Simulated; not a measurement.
# CdSe: geometry relaxation

CdSe (2 atoms in the cell), computed with DFT, PBE, PAW with the program's default frozen-core files, scalar-relativistic, no spin polarisation.

The structure derives from a Materials Project entry. Its volume is 0.85 times that of the source entry. It belongs to a series of runs on one base structure; here: atoms relaxed at 0.85 of the volume.

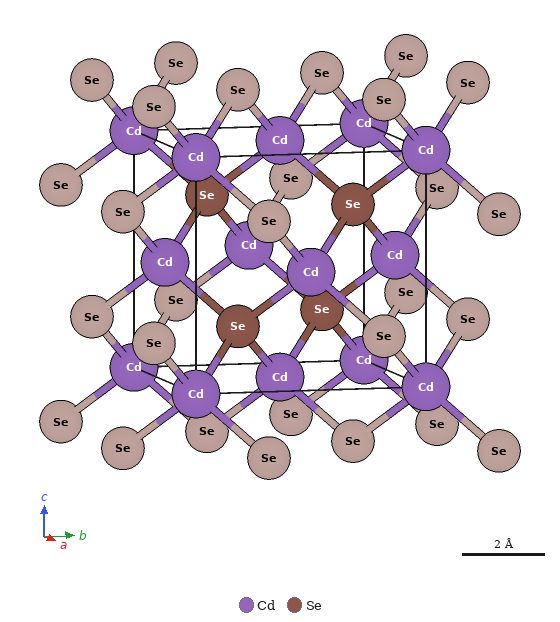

**Figure 1.** The starting structure (ball-and-stick view of the cell 4 times as large as that of the calculation, set on its symmetry axes, seen slightly off an axis; neighbours outside the cell are drawn fainter).

**The input**
```yaml
crystal:
  lattice:
    - [0.0, 2.908370386, 2.908370386]
    - [2.908370386, 0.0, 2.908370386]
    - [2.908370386, 2.908370386, 0.0]
  atoms:
    - { symbol: Cd, position: [0.0, 0.0, 0.0] }
    - { symbol: Se, position: [0.25, 0.25, 0.25] }
kpoints:
  mp_grid: { grid: [8, 8, 8] }
scf:
  occupations: { method: fermi_dirac, width: 0.03 }
hamiltonian:
  xc: pbe
  pseudopotentials: { kind: paw }
output:
  forces: true
  stress: true
  write_density: true
  write_potential: true
  elf: true
  volumetric_format: npy
relax:
  f_tol: 0.01
  max_steps: 30
```

Machine: 1 thread of Intel Xeon @ 2.50GHz (Skylake/Cascade Lake), 64 GiB of memory available, shared host.

Launched with:
```bash
dft run input.yaml --threads 1 --pin off --max-ram 2048MiB --backend cpu --events-out ev --progress --plain --runs-dir out
```

**Output**
```
Warning: output.stress: scf.convergence.dr2_threshold = 1e-7 eV (the SCF's general default) is looser than the 2e-10 eV advised for a printed stress (1e-10 eV for each atom of the cell: 2). What an SCF threshold leaves in a stress goes as its square root, and in the free energy as the threshold itself, and one threshold admits the most on a small cell: of the crystals measured, under no hybrid functional and no lock of the moments, on runs that ended without the residual-converged pass, on stresses that held no estimate of that error, the worst erred by over 100 MPa in a component at 1e-7 eV an atom and by under 5 at 1e-10. Every solve of this run answers to scf.convergence.dr2_threshold, and the tensor of one is reported: a single SCF on the reported geometry and on this run's grids (its basis.xc_grid and basis.ecutrho_ratio typed), with scf.convergence.dr2_threshold at 2e-10 eV or tighter, prints it and tightens no other solve. Else set scf.convergence.dr2_threshold to 2e-10 eV or tighter. The threshold is an SCF's pass mark: one that does not reach it within its budget of iterations ends unconverged, or closes short of it on a stop that the run arms, and scf.convergence.dr2_threshold's page says what that costs each kind of run
Engine: dft, x86_64-unknown-linux-gnu
Pseudopotentials: kind: paw
Pseudopotential: Cd, paw, valence charge 20, recommended cutoff 420 eV (normal), Cd.paw
Pseudopotential: Se, paw, valence charge 16, recommended cutoff 420 eV (normal), Se.paw
Functional definition: PBE
  parameter kappa = 0.804
  parameter beta = 0.06672455060314922
  exchange = pbe_x(kappa = kappa, mu = beta*pi^2/3)
  correlation = pbe_c(beta = beta)
Crystal: 2 atoms, lattice volume = 49.202 Å³
Basis set: ecut = 420 eV, 941 PW (Γ), exchange–correlation on 60×60×60 points (8 copies of the dense FFT grid, shifted against one another)
Bands: 22, of which v1, the nominal top of the filled ones, is band 18 counted from 1 (17 counted from 0)
Symmetry: 24 space group operations
Space group: F-43m (ITA 216), of the structure as read, at distance tolerance 3.7e-5 Å
k-points: 29 of 512 (time reversal used)
Non-local potential: Cd, projectors of the file, l = 0: 3, l = 1: 2, l = 2: 2, l = 3: 1
Non-local potential: Se, projectors of the file, l = 0: 2, l = 1: 2, l = 2: 3, l = 3: 1
PAW form: soft (Blöchl's): semilocal exchange-correlation on the pseudo side does not see the compensation charge
PAW one-centre angular grid: Cd, 590 points (default); XC on 64 Gauss nodes
PAW one-centre angular grid: Se, 590 points (default); XC on 64 Gauss nodes
Initial density: superposition of atomic densities (neutral atoms: chi_scale 0, normalization atom), corrected by the library's trained network
Initial wavefunctions: pseudopotential atomic-orbital guess
Functional: x = pbe(κ = 0.804, μ = 0.2195149727645171), c = pbe(β = 0.06672455060314922)
SCF iter   1: F=—  HF=-13724.441560 eV  |F-HF|=—  |Δ(HF+E_count)|=         —  Δρ=7.61e-4  dr2=4.42e-4  ethr=1.77e-3  ⟨swp⟩=5.9  Hψ=2779  notcnv=0
preconditioner: auto → none  [insulator: Δε(μ)=0.869 eV  Ē_g=12.794 eV  σ=0.030 eV  W_gap=1.00  n_scr=14 (ndim 8)  ℏωp=22.5 eV  f_vac=0.167  D(μ)=0.00/eV (n_scr^D=0)  ε∞_Penn≈4.1]
SCF iter   2: F=—  HF=-13724.442373 eV  |F-HF|=—  |Δ(HF+E_count)|=   8.13e-4  Δρ=2.87e-4  dr2=3.07e-5  ethr=1.23e-6  ⟨swp⟩=2.6  Hψ=1343  notcnv=0
SCF iter   3: F=—  HF=-13724.442375 eV  |F-HF|=—  |Δ(HF+E_count)|=   2.17e-6  Δρ=1.35e-4  dr2=6.45e-6  ethr=8.53e-8  ⟨swp⟩=2.0  Hψ=1145  notcnv=0
SCF iter   4: F=—  HF=-13724.442381 eV  |F-HF|=—  |Δ(HF+E_count)|=   6.33e-6  Δρ=4.72e-5  dr2=6.73e-7  ethr=1.79e-8  ⟨swp⟩=2.0  Hψ=882  notcnv=0
iter 5 did not close the SCF: its close was put off for the readings that it lacked (scf_convergence_deferred on its scf_iter line)
SCF iter   5: F=-13724.442383 eV  HF=-13724.442383 eV  |F-HF|=2.04e-8  |Δ(HF+E_count)|=   1.95e-6  Δρ=4.46e-6  dr2=7.84e-9  ethr=1.87e-9  ⟨swp⟩=2.0  Hψ=899  notcnv=0
SCF iter   6: F=-13724.442383 eV  HF=-13724.442383 eV  |F-HF|=1.63e-9  |Δ(HF+E_count)|=   2.31e-8  Δρ=1.73e-6  dr2=7.76e-10  ethr=2.18e-11  ⟨swp⟩=5.0  Hψ=3337  notcnv=0
SCF 1 converged in 6 iterations: F = -13724.442383 eV  dr2 = 7.76e-10
  greatest PAW one-centre occupation: 1.000 electrons in one spin orbital (limit 2), on the Cd atom at site 0 (counted from 0), in its partial waves of l = 0
relax step   1: F+E_penalty+E_count = -13724.44238313 eV  Δ(F+E_penalty+E_count) = +0.000e0 eV  max|allowed force component| = 9.252e-17 eV/Å  Δτ_max = 0.0000 Å  (6 SCF iters, accepted)
NSCF: frozen V_eff on 29 k-points
the band table was solved once a step of the walk had ended and its energy, with any forces and stress, was formed, with the checks that follow a solve (2798 applications of the Hamiltonian). They found nothing against the state; the energy, forces and stress were not computed again (output.eigenvalues in the input reference)
SCF converged after 6 iterations
Free energy (F): -13724.442383 eV
Harris-Foulkes:  -13724.442383 eV  (|F-HF|=1.63e-9)
Internal energy: -13724.442383 eV  (E = F + TS)
E sigma→0 (E₀):  -13724.442383 eV
Fermi energy:    10.034390 eV
--- Per-component energies (eV) ---
  E_band       = -828.882961
  E_kinetic    = 627.665434
  E_local      = -6056.987604  (includes V_loc(G=0)·N_el)
  E_nonlocal   = -562.936185
  E_hartree    = 2902.686488
  E_xc         = -283.078120
  E_vxc        = -322.706607  (∫ρ·V_xc dr)
  E_paw        = -5993.695360  (= ΣΔE_a)
  E_vpaw       = -319.290815  (= ΣTr[D̂ρ^β])
  E_aug_tail   = -0.000575  (compensation charges beyond the density's cutoff)
  E_ewald      = -4358.096462
  E_smearing   = -0.000000  (= −TS)
  E_closure    = -0.000000  (closes the sum)
  Σ components = -13724.442383   (vs F -13724.442383, Δ=0.00e0)
--- Forces (eV/Å), atoms counted from 1 ---
  atom   1  Cd     0.00000000     0.00000000    -0.00000000
  atom   2  Se    -0.00000000     0.00000000    -0.00000000
  max |Σ_I F_I| component: 7.40e-17 eV/Å
--- Stress (GPa, compression-positive) ---
       13.205437       0.000000       0.000000
        0.000000      13.205437       0.000000
       -0.000000       0.000000      13.205437
  P = ⅓ Tr σ = 13.2054 GPa (132.054 kbar)
--- Band table (eV; the first three rows and the last of 29) ---
  k-point 0: bands = ["-92.3933", "-53.4673", "-53.4673", "-53.4673", "-37.4040", "-37.4040", "-37.4040", "-37.3982", "-37.3982", "-3.8701", "1.0885", "1.0885", "1.0885", "1.6295", "1.6295", "9.5801", "9.5801", "9.5801", "10.4550", "15.4899", "15.4899", "15.4899"]
  k-point 1: bands = ["-92.3933", "-53.4674", "-53.4673", "-53.4673", "-37.4040", "-37.4040", "-37.4040", "-37.3982", "-37.3982", "-3.7977", "1.1129", "1.1129", "1.1414", "1.6277", "1.6277", "8.2716", "9.4168", "9.4168", "11.4516", "15.3291", "15.7322", "15.7322"]
  k-point 2: bands = ["-92.3933", "-53.4676", "-53.4673", "-53.4673", "-37.4041", "-37.4039", "-37.4039", "-37.3982", "-37.3982", "-3.6199", "1.1662", "1.1662", "1.3396", "1.6316", "1.6316", "6.5528", "9.0608", "9.0608", "12.1052", "15.7289", "16.0900", "16.0900"]
  k-point 28: bands = ["-92.3933", "-53.4678", "-53.4677", "-53.4675", "-37.4042", "-37.4041", "-37.4039", "-37.3982", "-37.3981", "-3.2073", "1.3330", "1.3723", "1.5809", "1.6252", "2.3251", "4.9102", "6.7316", "6.8164", "14.7591", "15.1797", "16.2844", "17.1566"]
--- Relaxed structure (1 steps of the walk, 1 accepted, 0 SCFs on fresh bases) ---
  F+E_penalty+E_count = -13724.44238313 eV   max|allowed force component| = 9.252e-17 eV/Å
  atoms:
    - { symbol: Cd, position: [0.0, 0.0, 0.0] }
    - { symbol: Se, position: [0.25, 0.25, 0.25] }
```

**File rho_z.tsv**
```
# z_ang	rho[e/angstrom^3]
# format = dft-planar-average/11
# lattice	0.000000000	2.908370386	2.908370386
# lattice	2.908370386	0.000000000	2.908370386
# lattice	2.908370386	2.908370386	0.000000000
# sites	2
# site	48	0.000000000	0.000000000	0.000000000
# site	34	1.454185193	1.454185193	1.454185193
0.000000	1.550614e0
0.137102	1.524100e0
0.274204	1.401692e0
0.411306	1.256751e0
0.548408	1.178193e0
0.685509	1.224608e0
0.822611	1.366713e0
0.959713	1.475474e0
1.096815	1.414397e0
1.233917	1.166839e0
1.371019	8.425741e-1
1.508121	5.622900e-1
1.645223	3.731981e-1
1.782325	2.611976e-1
1.919427	1.966567e-1
2.056528	1.573116e-1
2.193630	1.298772e-1
2.330732	1.092392e-1
2.467834	9.541215e-2
2.604936	8.855549e-2
2.742038	8.947423e-2
2.879140	1.009417e-1
3.016242	1.287434e-1
3.153344	1.852112e-1
3.290445	2.882419e-1
3.427547	4.539228e-1
3.564649	6.849874e-1
3.701751	9.602555e-1
3.838853	1.234481e0
3.975955	1.448558e0
```

**File v_z.tsv**
```
# z_ang	v_es[eV]	v_tot[eV]
# format = dft-planar-average/11
# xc	pbe
# density_cutoff_ev	1680
# datasets	Cd=:simpson_from_first_knot:soft	Se=:simpson_from_first_knot:soft
# lattice	0.000000000	2.908370386	2.908370386
# lattice	2.908370386	0.000000000	2.908370386
# lattice	2.908370386	2.908370386	0.000000000
# sites	2
# site	48	0.000000000	0.000000000	0.000000000
# site	34	1.454185193	1.454185193	1.454185193
0.000000	3.774653e0	-8.198466e0
0.137102	3.001039e0	-9.251743e0
0.274204	2.588066e0	-9.792545e0
0.411306	2.585328e0	-9.818375e0
0.548408	2.911333e0	-9.432271e0
0.685509	3.471433e0	-8.729706e0
0.822611	4.203898e0	-7.758710e0
0.959713	5.054124e0	-6.563057e0
1.096815	5.936218e0	-5.253483e0
1.233917	6.740686e0	-3.959970e0
1.371019	7.396850e0	-2.772796e0
1.508121	7.956283e0	-1.662590e0
1.645223	8.540268e0	-5.202092e-1
1.782325	9.247936e0	7.241933e-1
1.919427	1.013286e1	2.123238e0
2.056528	1.110711e1	3.593675e0
2.193630	1.193851e1	4.865932e0
2.330732	1.243260e1	5.733596e0
2.467834	1.260779e1	6.170021e0
2.604936	1.255471e1	6.221120e0
2.742038	1.229194e1	5.980136e0
2.879140	1.177441e1	5.370419e0
3.016242	1.099699e1	4.234314e0
3.153344	1.006001e1	2.703281e0
3.290445	9.083175e0	1.019027e0
3.427547	8.140448e0	-6.873581e-1
3.564649	7.251329e0	-2.337410e0
3.701751	6.405732e0	-3.907480e0
3.838853	5.578844e0	-5.399010e0
3.975955	4.700037e0	-6.839077e0
```

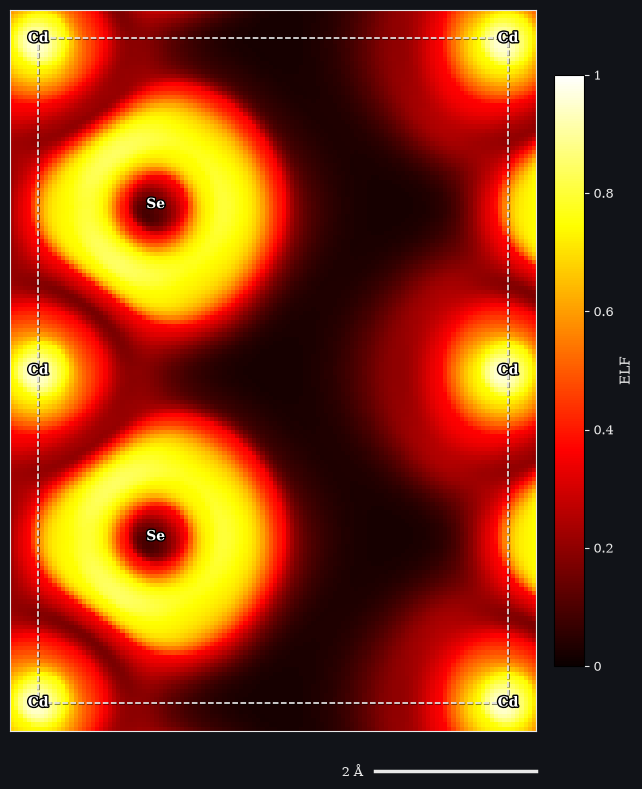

**Figure 2.** Electron localisation function on the (110) plane of the conventional cell. Atoms in the plane: Cd and Se. Cd–Se (2.52 Å): the ELF is about 0.35 at the midpoint. The strong features right at Cd lie inside the PAW spheres (semicore, d or f shells) and say nothing about bonding. The fields are those of the smooth PAW valence density.

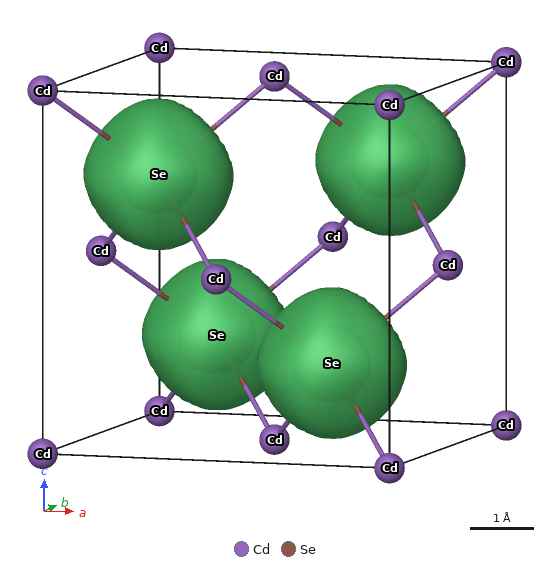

**Figure 3.** Isosurface of the electron localisation function at 0.7 (green), seen slightly off an axis. Only the valence region is drawn (cores and ρ < 0.01 e/Å³ removed). Sticks mark near contacts. The outline is the cell set on symmetry axes. Values along some short contacts: Cd–Se (2.52 Å): the ELF is about 0.35 at the midpoint.

**Summary**

```csv
quantity,value
outcome,converged
space group (tolerance 0.01 Å),F-43m (216)
electrons treated,36
free energy,−13724.4424 eV
Fermi energy,10.034 eV
pressure,13.21 GPa
final volume,49.20 Å³
largest force (length of the vector),under 0.001 eV/Å
wall time,3.6 s
peak memory,0.4 GiB
```

**Notes**

The input already met the tolerances, so nothing moved. The program warns: the SCF threshold is looser than advised for the printed stress. The cell is under a pressure of 13.2 GPa at this level, so it is not at its volume of zero pressure.

**Notes**

The program warns: the SCF threshold is looser than advised for the printed stress. The cell is under a pressure of 13.2 GPa at this level, so it is not at its volume of zero pressure.
